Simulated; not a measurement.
**Single-point calculation, with input and output: Ba$_{3}$NaN**

The run: single-point calculation of Ba$_{3}$NaN (P6₃/mmc, 10 atoms in the cell). Method and program: DFT PBE, scalar-relativistic, plane waves, PAW, no spin polarisation.

The structure derives from a Materials Project entry. It belongs to a series of runs on one base structure; here: structure listed in a database for this formula (P6_3/mmc, No. 194). Figures and captions count atoms from 1; the log counts them from 0 in places.

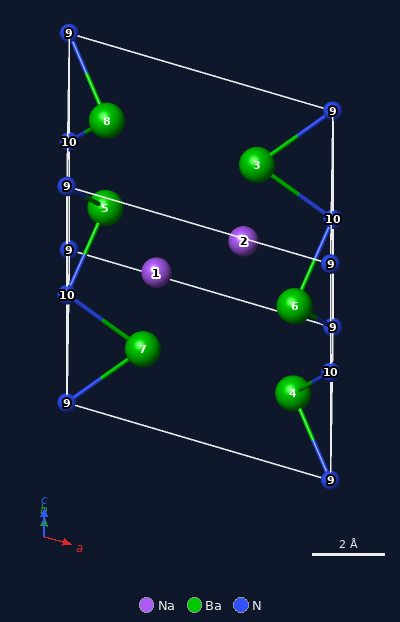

**Figure 1.** The structure (ball-and-stick view of the cell of the calculation, seen at an oblique angle; atoms are numbered from 1 in the order of the input). An atom can appear more than once, as a periodic image.

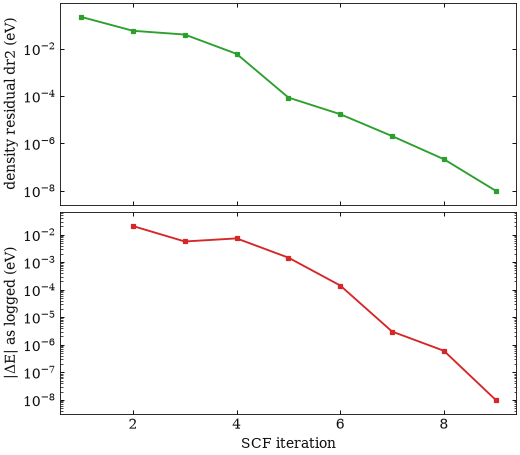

**Figure 2.** Convergence of the self-consistent field: density residual dr2 and size of the energy change against the SCF iteration. The residual falls at every step.

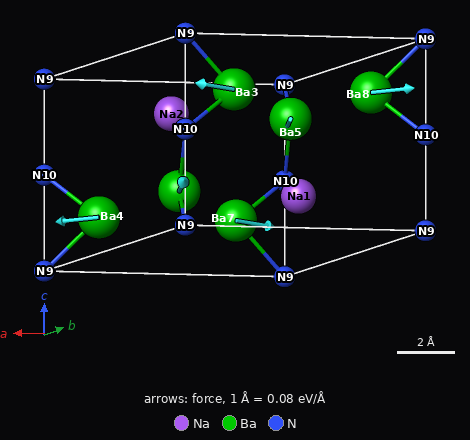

**Figure 3.** Forces on the atoms as teal arrows (ball-and-stick view of the cell of the calculation, seen at an oblique angle; atoms are numbered from 1 in the order of the input). The largest act on all 6 Ba atoms (0.14 eV/Å). The geometry is not a stationary point of this energy.

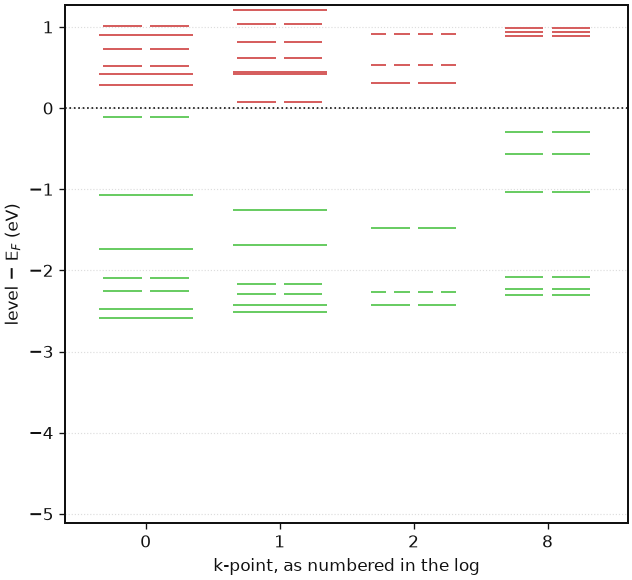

**Figure 4.** Kohn–Sham levels near the Fermi level (dotted) at the few k-points that the log prints; levels within 0.02 eV of each other stand side by side. The system is metallic on the full mesh.

These pictures come from the run below.

Input file:
```yaml
crystal:
  lattice:
    - [8.5433945427, 0.0, 0.0]
    - [-4.2716972714, 7.3987967086, 0.0]
    - [0.0, 0.0, 6.98639627]
  atoms:
    - { symbol: Na, position: [0.33333333, 0.66666667, 0.25] }
    - { symbol: Na, position: [0.66666667, 0.33333333, 0.75] }
    - { symbol: Ba, position: [0.71339412, 0.85669706, 0.75] }
    - { symbol: Ba, position: [0.85669706, 0.14330294, 0.25] }
    - { symbol: Ba, position: [0.14330294, 0.28660588, 0.75] }
    - { symbol: Ba, position: [0.85669706, 0.71339412, 0.25] }
    - { symbol: Ba, position: [0.28660588, 0.14330294, 0.25] }
    - { symbol: Ba, position: [0.14330294, 0.85669706, 0.75] }
    - { symbol: "N", position: [0.0, 0.0, 0.0] }
    - { symbol: "N", position: [0.0, 0.0, 0.5] }
basis:
  ecutwfc: 420
kpoints:
  mp_grid: { grid: [3, 3, 4] }
hamiltonian:
  xc: pbe
scf:
  occupations: { method: gaussian, width: 0.1 }
  lower_state_search: "off"
output:
  forces: true
  stress: true
  eigenvalues: true
```

Command:
```bash
dft run input.yaml --threads 1 --pin off --max-ram 2560MiB --backend cpu --events-out ev --progress --plain --runs-dir out
```

What the program printed:
```
Engine: dft, aarch64-unknown-linux-gnu
Pseudopotentials: kind: paw
Pseudopotential: Na, paw, valence charge 9, recommended cutoff 420 eV (normal), Na.paw
Pseudopotential: Ba, paw, valence charge 10, recommended cutoff 420 eV (normal), Ba.paw
Pseudopotential: N, paw, valence charge 5, recommended cutoff 420 eV (normal), N.paw
Functional definition: PBE
  parameter kappa = 0.804
  parameter beta = 0.06672455060314922
  exchange = pbe_x(kappa = kappa, mu = beta*pi^2/3)
  correlation = pbe_c(beta = beta)
Crystal: 10 atoms, lattice volume = 441.616 Å³
Basis set: ecut = 420 eV, 8729 PW (Γ), exchange–correlation on 120×120×96 points (8 copies of the dense FFT grid, shifted against one another)
Bands: 54, of which v1, the nominal top of the filled ones, is band 44 counted from 1 (43 counted from 0)
Symmetry: 24 space group operations
Space group: P63/mmc (ITA 194), of the structure as read, at distance tolerance 7.6e-5 Å
k-points: 9 of 36
Non-local potential: Na, projectors of the file, l = 0: 3, l = 1: 2, l = 2: 1
Non-local potential: Ba, projectors of the file, l = 0: 3, l = 1: 2, l = 2: 2, l = 3: 2
Non-local potential: N, projectors of the file, l = 0: 2, l = 1: 2, l = 2: 1
PAW form: soft (Blöchl's): semilocal exchange-correlation on the pseudo side does not see the compensation charge
PAW one-centre angular grid: Na, 110 points (default); XC on 64 Gauss nodes
PAW one-centre angular grid: Ba, 194 points (default); XC on 64 Gauss nodes
PAW one-centre angular grid: N, 110 points (default); XC on 64 Gauss nodes
Initial density: superposition of atomic densities (neutral atoms: chi_scale 0, normalization atom), corrected by the library's trained network
Initial wavefunctions: pseudopotential atomic-orbital guess
Functional: x = pbe(κ = 0.804, μ = 0.2195149727645171), c = pbe(β = 0.06672455060314922)
SCF iter   1: F=—  HF=-39441.128994 eV  |F-HF|=—  |Δ(HF+E_count)|=         —  Δρ=4.11e-3  dr2=2.20e-1  ethr=1.77e-3  ⟨swp⟩=11.8  Hψ=2768  notcnv=0
preconditioner: auto → Kerker (q_TF=auto, 2.085 Å⁻¹)  [metal: Δε(μ)=0.045 eV  Ē_g=2.382 eV  σ=0.100 eV  W_gap=0.25  n_scr=70 (ndim 8)  ℏωp=7.9 eV  f_vac=0.000  D(μ)=9.29/eV (n_scr^D=58)]
SCF iter   2: F=—  HF=-39441.108490 eV  |F-HF|=—  |Δ(HF+E_count)|=   2.05e-2  Δρ=2.53e-3  dr2=5.71e-2  ethr=2.50e-4  ⟨swp⟩=2.1  Hψ=689  notcnv=0  defer=1
SCF iter   3: F=—  HF=-39441.102836 eV  |F-HF|=—  |Δ(HF+E_count)|=   5.65e-3  Δρ=1.21e-3  dr2=3.96e-2  ethr=6.48e-5  ⟨swp⟩=2.0  Hψ=534  notcnv=0  defer=1
SCF iter   4: F=—  HF=-39441.095529 eV  |F-HF|=—  |Δ(HF+E_count)|=   7.31e-3  Δρ=5.18e-4  dr2=6.04e-3  ethr=4.50e-5  ⟨swp⟩=2.0  Hψ=528  notcnv=0  defer=1
SCF iter   5: F=—  HF=-39441.094066 eV  |F-HF|=—  |Δ(HF+E_count)|=   1.46e-3  Δρ=1.13e-4  dr2=8.63e-5  ethr=6.86e-6  ⟨swp⟩=3.0  Hψ=882  notcnv=0  defer=1
SCF iter   6: F=—  HF=-39441.093924 eV  |F-HF|=—  |Δ(HF+E_count)|=   1.42e-4  Δρ=3.49e-5  dr2=1.71e-5  ethr=9.81e-8  ⟨swp⟩=2.0  Hψ=889  notcnv=0  defer=3
SCF iter   7: F=—  HF=-39441.093921 eV  |F-HF|=—  |Δ(HF+E_count)|=   3.02e-6  Δρ=1.66e-5  dr2=2.04e-6  ethr=1.94e-8  ⟨swp⟩=2.0  Hψ=790  notcnv=0  defer=3
SCF iter   8: F=—  HF=-39441.093920 eV  |F-HF|=—  |Δ(HF+E_count)|=   6.04e-7  Δρ=4.55e-6  dr2=2.15e-7  ethr=2.31e-9  ⟨swp⟩=2.0  Hψ=865  notcnv=0  defer=3
SCF iter   9: F=-39441.093920 eV  HF=-39441.093920 eV  |F-HF|=1.46e-9  |Δ(HF+E_count)|=   9.90e-9  Δρ=1.01e-6  dr2=1.00e-8  ethr=1.14e-10  ⟨swp⟩=12.1  Hψ=2472  notcnv=0
SCF 1 converged in 9 iterations: F = -39441.093920 eV  dr2 = 1.00e-8
  greatest PAW one-centre occupation: 0.999 electrons in one spin orbital (limit 2), on the Na atom at site 1 (counted from 0), in its partial waves of l = 0
SCF converged after 9 iterations
Free energy (F): -39441.093920 eV
Harris-Foulkes:  -39441.093920 eV  (|F-HF|=1.46e-9)
Internal energy: -39441.044764 eV  (E = F + TS)
E sigma→0 (E₀):  -39441.069342 eV
Entropy (-TS):   -0.049156 eV (-4.916 meV/atom)
Fermi energy:    5.674810 eV
--- Per-component energies (eV) ---
  E_band       = -929.885201
  E_kinetic    = 1502.328854
  E_local      = -6506.636228  (includes V_loc(G=0)·N_el)
  E_nonlocal   = 664.742837
  E_hartree    = 2400.576188
  E_xc         = -1201.899641
  E_vxc        = -1060.685786  (∫ρ·V_xc dr)
  E_paw        = -32134.480339  (= ΣΔE_a)
  E_vpaw       = -330.788025  (= ΣTr[D̂ρ^β])
  E_aug_tail   = 0.000089  (compensation charges beyond the density's cutoff)
  E_ewald      = -4165.676525
  E_smearing   = -0.049156  (= −TS)
  E_closure    = -0.000000  (closes the sum)
  Σ components = -39441.093920   (vs F -39441.093920, Δ=0.00e0)
--- Forces (eV/Å), atoms counted from 1 ---
  atom   1  Na    -0.00000000    -0.00000000     0.00000000
  atom   2  Na     0.00000000     0.00000000     0.00000000
  atom   3  Ba     0.12202222     0.07044956     0.00000000
  atom   4  Ba     0.12202222    -0.07044956     0.00000000
  atom   5  Ba     0.00000000    -0.14089912     0.00000000
  atom   6  Ba    -0.00000000     0.14089912     0.00000000
  atom   7  Ba    -0.12202222    -0.07044956     0.00000000
  atom   8  Ba    -0.12202222     0.07044956     0.00000000
  atom   9  N      0.00000000     0.00000000     0.00000000
  atom  10  N      0.00000000    -0.00000000     0.00000000
  max |Σ_I F_I| component: 1.39e-17 eV/Å
--- Stress (GPa, compression-positive) ---
       -0.459180      -0.000000       0.000000
       -0.000000      -0.459180       0.000000
        0.000000       0.000000      -0.334439
  P = ⅓ Tr σ = -0.4176 GPa (-4.176 kbar)
--- Band table (eV; the first three rows and the last of 9) ---
  k-point 0: bands = ["-47.0805", "-47.0805", "-22.9850", "-22.8924", "-22.8547", "-22.8547", "-22.8120", "-22.8120", "-19.0144", "-19.0143", "-18.9982", "-18.9982", "-18.9982", "-18.9982", "-9.5385", "-9.2886", "-8.5939", "-8.4332", "-8.4332", "-8.4017", "-8.4017", "-8.3075", "-8.3075", "-8.0698", "-7.8910", "-7.8845", "-7.8845", "-7.8410", "-7.7605", "-7.7605", "-7.7060", "-7.7060", "-5.8951", "-5.5675", "3.0925", "3.2049", "3.4195", "3.4195", "3.5842", "3.5842", "3.9401", "4.6060", "5.5616", "5.5616", "5.9612", "6.0939", "6.1994", "6.1994", "6.4013", "6.4013", "6.5788", "6.6860", "6.6860", "7.5044"]
  k-point 1: bands = ["-47.0805", "-47.0805", "-22.9716", "-22.9061", "-22.8485", "-22.8485", "-22.8183", "-22.8183", "-19.0144", "-19.0143", "-18.9982", "-18.9982", "-18.9982", "-18.9982", "-9.4992", "-9.3175", "-8.5121", "-8.5121", "-8.5091", "-8.4522", "-8.4522", "-8.1566", "-8.1566", "-8.0443", "-7.9740", "-7.9179", "-7.8938", "-7.8938", "-7.7548", "-7.7548", "-7.7155", "-7.7155", "-5.8334", "-5.5992", "3.1611", "3.2431", "3.3895", "3.3895", "3.5130", "3.5130", "3.9893", "4.4217", "5.7527", "5.7527", "6.0907", "6.1163", "6.2872", "6.2872", "6.4912", "6.4912", "6.7112", "6.7112", "6.8836", "7.0920"]
  k-point 2: bands = ["-47.0805", "-47.0805", "-22.9391", "-22.9391", "-22.8334", "-22.8334", "-22.8334", "-22.8334", "-19.0143", "-19.0143", "-18.9982", "-18.9982", "-18.9982", "-18.9982", "-9.4047", "-9.4047", "-8.5231", "-8.5231", "-8.5231", "-8.5231", "-8.2637", "-8.2637", "-7.9818", "-7.9818", "-7.9781", "-7.9781", "-7.9781", "-7.9781", "-7.7373", "-7.7373", "-7.7373", "-7.7373", "-5.7018", "-5.7018", "3.2432", "3.2432", "3.4044", "3.4044", "3.4044", "3.4044", "4.1992", "4.1992", "5.9790", "5.9790", "6.2014", "6.2014", "6.2014", "6.2014", "6.5884", "6.5884", "6.5884", "6.5884", "6.9951", "6.9951"]
  k-point 8: bands = ["-47.0805", "-47.0805", "-22.9358", "-22.9358", "-22.8368", "-22.8368", "-22.8334", "-22.8334", "-19.0143", "-19.0143", "-18.9982", "-18.9982", "-18.9982", "-18.9982", "-9.3802", "-9.3802", "-8.5101", "-8.5101", "-8.5023", "-8.5023", "-8.2367", "-8.2367", "-8.0097", "-8.0097", "-7.9801", "-7.9801", "-7.9736", "-7.9736", "-7.8083", "-7.8083", "-7.7634", "-7.7634", "-5.6816", "-5.6816", "3.3715", "3.3715", "3.4492", "3.4492", "3.5896", "3.5896", "4.6444", "4.6444", "5.1122", "5.1122", "5.3842", "5.3842", "6.5612", "6.5612", "6.6079", "6.6079", "6.6583", "6.6583", "7.1599", "7.1599"]
```

Results in brief:

```csv
quantity,value
outcome,converged
space group (tolerance 0.01 Å),P6₃/mmc (194)
electrons treated,88
free energy,−39441.0939 eV
Fermi energy,5.675 eV
gap on the k-point mesh,none (metallic)
pressure,−0.42 GPa
largest force (length of the vector),0.141 eV/Å
hardware,"1 thread of Arm Neoverse V1, 24 GiB of memory available, shared host"
wall time,25 s
peak memory,0.66 GiB
```
